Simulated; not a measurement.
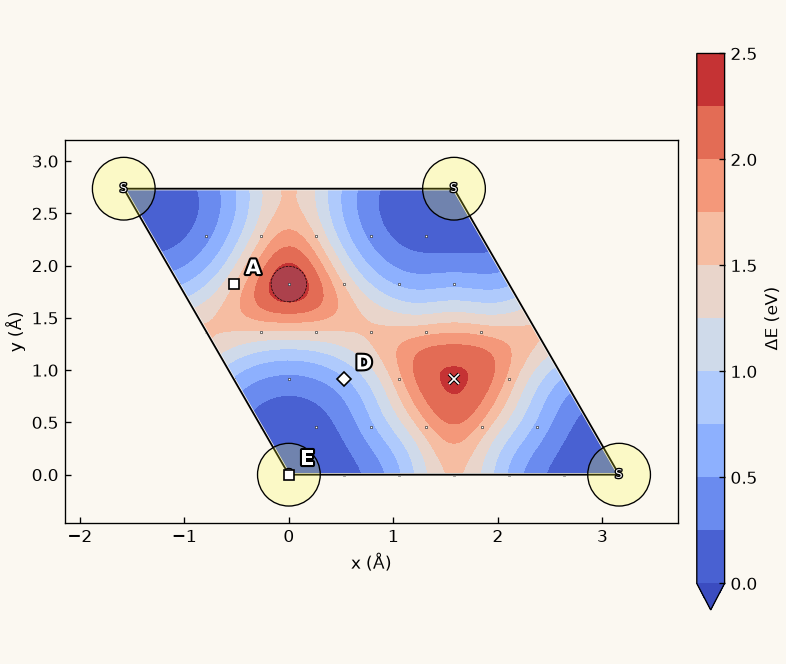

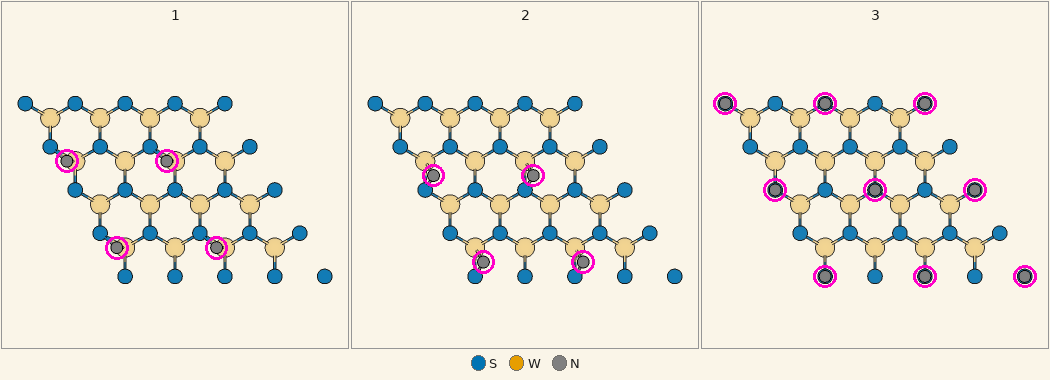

N on a two-dimensional sheet of WS₂ (12 atoms of substrate and one adsorbate in a 2 × 2 cell). N is moved over the surface cell; relaxed at each place: the height of the adsorbate's atoms; substrate rigid; the origin of the map has the adsorbate above S9. Places are given modulo a cell vector. The map is drawn in real space over the plane of the surface. The grid has 6 × 6 points; 9 points were computed and 26 follow by symmetry. At 1 point there is no value. Places are given in fractions of the 1 × 1 surface cell. All energies are given in eV relative to the lowest grid point. Level of theory: DFT PBE+D3(BJ), scalar-relativistic, plane waves, PAW. Settings: cutoff 420 eV, k-mesh 6×6×1, gaussian smearing 0.05 eV, spin-polarised.

In the figure: filled contours, crosses at grid points without a value, dots at the grid points, labelled circles for the atoms of the top layer and small ones for the second layer, the outline of one cell of the plane, lettered points. Between grid points the surface is interpolated. The numbered pictures are the structures at these points, in random order. Rings mark the moved atoms.

Which structure belongs to which point?

A is structure 1: (1/6, 4/6) of the cell vectors [nearest 1 S at 1.77 Å], 1.47 eV; D is structure 2: (2/6, 2/6) of the cell vectors [nearest 1 S at 1.63 Å], 0.71 eV; E is structure 3: the top site over a surface S atom, (0/6, 0/6) of the cell vectors, 0.00 eV.

PAW datasets: the set soft_1.

The run behind this (13 atoms in its input) took 27 min (wall time) on 4 threads of Arm Neoverse V2. Launch command: `dft run input.yaml --threads 4 --pin off --max-ram 12288MiB --backend cpu --events-out ev --progress --plain --runs-dir out`. The host was shared, so the time is rough. The program was a development build.
